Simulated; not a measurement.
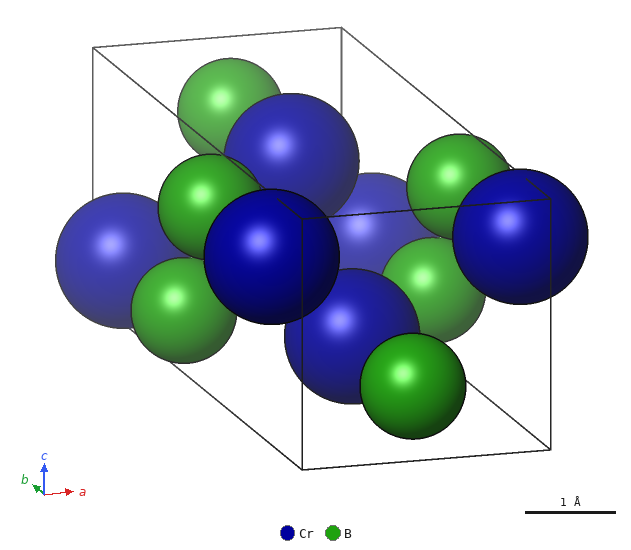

An orthographic spheres-only view of the structure, slightly off an axis. Lines trace the edges of the conventional unit cell. Cell: a = 2.92 Å, b = 7.84 Å, c = 2.91 Å, α = 90.00°, β = 90.00°, γ = 90.00°.

It derives from a structure as deposited in the Crystallography Open Database. Earlier steps of the study may have refined or changed the cell and positions. An electronic-structure calculation with the program was run on it.

State composition, symmetry and coordination.

Answer. The stoichiometry is CrB. Its lattice is base-centred orthorhombic, its space group Cmcm (No. 63). With Z = 4, the cell contains 4 Cr, 4 B. Each Cr has seven B at about 2.2 to 2.3 Å. The coordination shell of B holds seven Cr and two B (about 2.2 to 2.3 Å to Cr, 1.8 Å to B). Some metal-metal contacts may not be counted.

The numbers come from DFT LDA, scalar-relativistic, plane waves, PAW, using a kinetic-energy cutoff of 420 eV, k-points about 0.15 Å⁻¹ apart, Gaussian smearing of 0.1 eV, no spin polarisation (a spin-restricted run, not always the ground state).

What is the electronic character?

Answer. No gap: in this calculation bands cross the Fermi level.

Give the Bader charge of each element.

Answer. Cr +0.69 e; B -0.69 e.

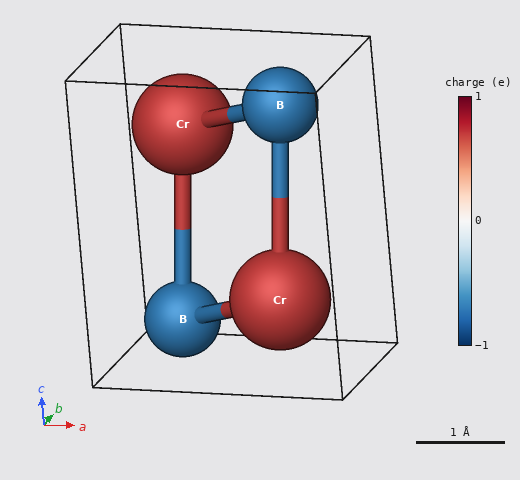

The atoms coloured by those charges. The run's cell of 4 atoms is drawn in a reduced setting, so axes and origin can differ from the first picture.

Does this geometry sit at a stationary point of the energy?

Answer. No. The largest force is 0.08 eV/Å, on Cr. The pressure is -15.2 GPa, so the cell would contract.

The LDA single point behind this (4 atoms in its input) took 2.1 min of wall time on one thread of Arm Neoverse V1. Launch command: `dft run input.yaml --threads 1 --pin off --max-ram 2560MiB --backend cpu --events-out ev --progress --plain --runs-dir out`. The host was shared with other jobs. The program was a development build.
